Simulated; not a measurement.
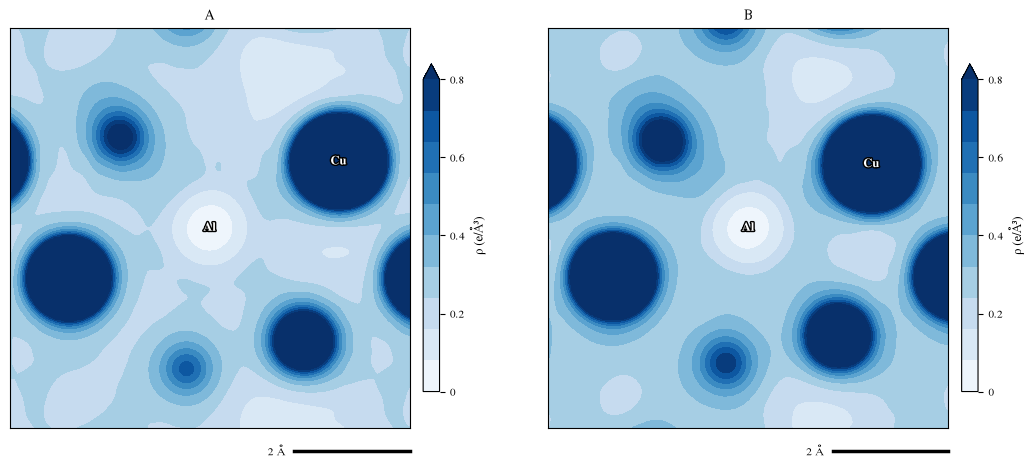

AlCu4. The valence charge density (pseudo) of two cells that differ in size, on the (010) plane of each (indices in the axes of the calculation cell), at one length scale and on one colour scale; one has 10.6 and the other 12.1 Å³ an atom.

Space group P2₁3; a cell that goes back to a database of computed crystals (as listed there, or changed since), not necessarily the ambient phase; computed without spin polarisation.

Method: DFT PBEsol, scalar-relativistic, plane waves, PAW.

The density is the valence pseudo-density of a PAW calculation; it isn't the true density close to the nuclei.

The larger cell:

```xyz
20
Lattice="6.2247 0.0000 0.0000 0.0000 6.2247 0.0000 0.0000 0.0000 6.2247" Properties=species:S:1:pos:R:3 pbc="T T T"
Al    2.7377    5.8500    3.4870
Al    5.8500    3.4870    2.7377
Al    3.4870    2.7377    5.8500
Al    0.3747    0.3747    0.3747
Cu    5.0343    1.9219    1.1904
Cu    1.9219    1.1904    5.0343
Cu    1.1904    5.0343    1.9219
Cu    4.3027    4.3027    4.3027
Cu    0.2939    5.4488    4.3625
Cu    1.8622    3.4063    3.8882
Cu    2.3364    4.9745    5.9307
Cu    3.4063    3.8882    1.8622
Cu    4.9745    5.9307    2.3364
Cu    5.4488    4.3625    0.2939
Cu    5.9307    2.3364    4.9745
Cu    4.3625    0.2939    5.4488
Cu    3.8882    1.8622    3.4063
Cu    2.8184    0.7759    1.2502
Cu    1.2502    2.8184    0.7759
Cu    0.7759    1.2502    2.8184
```

The smaller cell: a = 5.965 Å, b = 5.965 Å, c = 5.965 Å, α = 90.00°, β = 90.00°, γ = 90.00°.

> Which is the denser cell? Describe the effect of the change.

Panel B is the smaller cell, by 12 % in volume. From the larger cell to the smaller, one Al–Cu contact goes from 2.52 to 2.41 Å, and the density at its midpoint from 0.29 to 0.34 e/Å³; the pressure goes from 0.0 to 26 GPa.

Wall-clock times with 20 atoms in the input: PBEsol relaxation, 79 s; PBEsol single point, 2.5 min. They ran on 4 threads of virtual AMD Turin (Zen 5). Launch command: `dft run input.yaml --threads 4 --pin off --max-ram 10240MiB --backend cpu --events-out ev --progress --plain --runs-dir out`. Each time covers all that its run computed. The hosts were shared, so the times are rough. The program was a development build.
